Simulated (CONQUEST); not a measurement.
**Energy of TiH2 along an even scaling of the cell**

System: TiH2 (I4/mmm, 6 atoms in the cell).
Method: Kohn-Sham DFT of a periodic cell, PBE, PseudoDojo NC PBE, no spin polarisation (CONQUEST 1.3).

The 7 runs differ only in the geometry, by an even scaling of the cell at fixed fractional positions. The structure derives from an entry of the Crystallography Open Database.

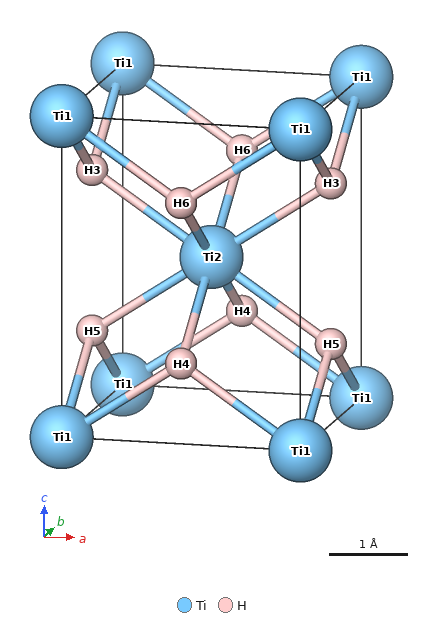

Figure 1. The structure of run 4 (ball-and-stick view of the cell of the calculation, seen slightly off an axis; atoms are numbered from 1 in the order of the input).

### Input of run 4
```
IO.Title TiH2
IO.Coordinates coords.dat
IO.FractionalAtomicCoords T
IO.Iprint 2
IO.Iprint_init 1
General.NumberOfSpecies 2
General.PseudopotentialType hamann
AtomMove.TypeOfRun static
AtomMove.FullStress T
Grid.PointsAlongX 36
Grid.PointsAlongY 36
Grid.PointsAlongZ 48
DM.SolutionMethod diagon
Diag.MPMesh T
Diag.GammaCentred T
Diag.MPMeshX 8
Diag.MPMeshY 8
Diag.MPMeshZ 6
Diag.kT 0.00183747
minE.SCTolerance 1e-6
SC.MaxIters 100
IO.AtomChargeOutput T
%block ChemicalSpeciesLabel
1 47.880 Ti
2 1.010 H
%endblock
```

Command:
```bash
Conquest
```

Lattice vectors (Å) and fractional positions of run 4:
```
   3.193000    0.000000    0.000000
   0.000000    3.193000    0.000000
   0.000000    0.000000    4.267000
Ti  0.000000  0.000000  0.000000
Ti  0.500000  0.500000  0.500000
H   0.000000  0.500000  0.750000
H   0.500000  0.000000  0.250000
H   0.000000  0.500000  0.250000
H   0.500000  0.000000  0.750000
```

Run 3 has the same physical settings and fractional positions; its lattice vectors (Å) are:
```
   3.171570    0.000000    0.000000
   0.000000    3.171570    0.000000
   0.000000    0.000000    4.238362
```

### Results, with one run withheld

```csv
run,volume per atom (Å³),"free energy per atom, from the lowest run given (meV)",pressure (GPa)
1,6.815,12.91,9.83
2,6.961,5.57,6.36
3,7.106,?,?
4,7.251,0.00,0.06
5,7.396,1.10,−2.38
6,7.541,4.38,−4.78
7,7.686,9.86,−7.29
```

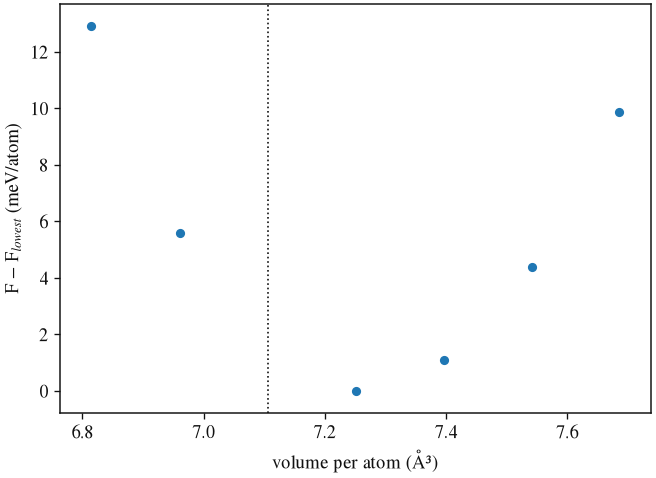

Figure 2. Free energy per atom of the runs given; the dotted line marks run 3.

Estimate the energy of run 3 from the others.

A cubic polynomial in V^(−2/3) (the Birch–Murnaghan form), fitted to the 6 runs given, misses them by at most 0.05 meV per atom. With x = V^(−2/3) − 0.26661 Å⁻², it reads F = −0.015688 − 28.767 x + 98698 x² − 4350.8 x³ (meV per atom). At run 3 it gives 1.40 meV per atom, and the run itself gives 1.36. The slope of the fit gives a pressure −dF/dV of 3.05 GPa there, and the run prints 3.11 GPa. The two needn't agree exactly: the fit is approximate, and the printed stress carries an error of its own. The fit has its minimum at 7.258 Å³ per atom, where V d²F/dV² gives 138 GPa. Cell shape and fractional positions are held, so this is the stiffness under even scaling; the relaxed bulk modulus wasn't computed.

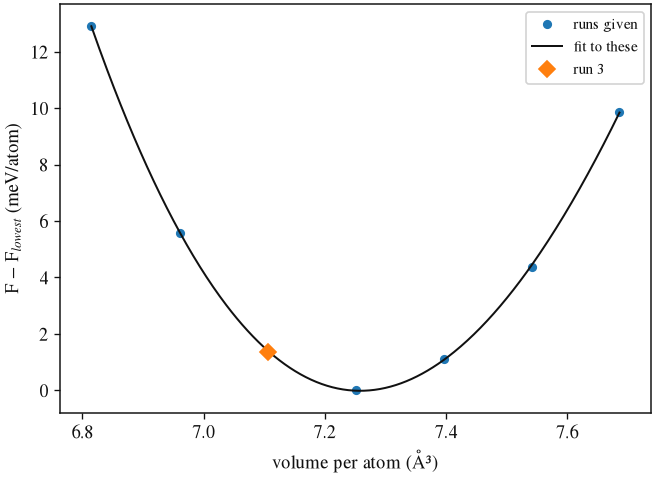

Figure 3. The fit and the withheld run.

### Some lines of the output (run 3)
```
[...]
          DFT Total Energy                 :      -121.132706746883059 Ha
          Free Energy (E-TS)               :      -121.137425704567576 Ha
          DFT Total Energy                 :      -121.136015342913581 Ha
          Free Energy (E-TS)               :      -121.137064552136749 Ha
          DFT Total Energy                 :      -121.136179437079903 Ha
          Free Energy (E-TS)               :      -121.137064879493877 Ha
          DFT Total Energy                 :      -121.136182716684928 Ha
          Free Energy (E-TS)               :      -121.137064112478797 Ha
          DFT Total Energy                 :      -121.136183912162892 Ha
          Free Energy (E-TS)               :      -121.137063363120788 Ha
          DFT Total Energy                 :      -121.136183344607275 Ha
      | Free Energy as E-TS      =      -121.137063363120788 Ha
      |* DFT total energy        =      -121.136183344607275 Ha
    force: Average pressure:      3.11490194 GPa
```

Notes: With a small basis of atomic orbitals these values can differ much from converged plane-wave results.

Timing: 7 timed runs behind this (PBE equation of state) took 2 to 2.3 min of wall time each (median 2 min), on one thread of Intel Xeon 6975P-C (Granite Rapids). The hosts were shared with other jobs, which can slow a run.
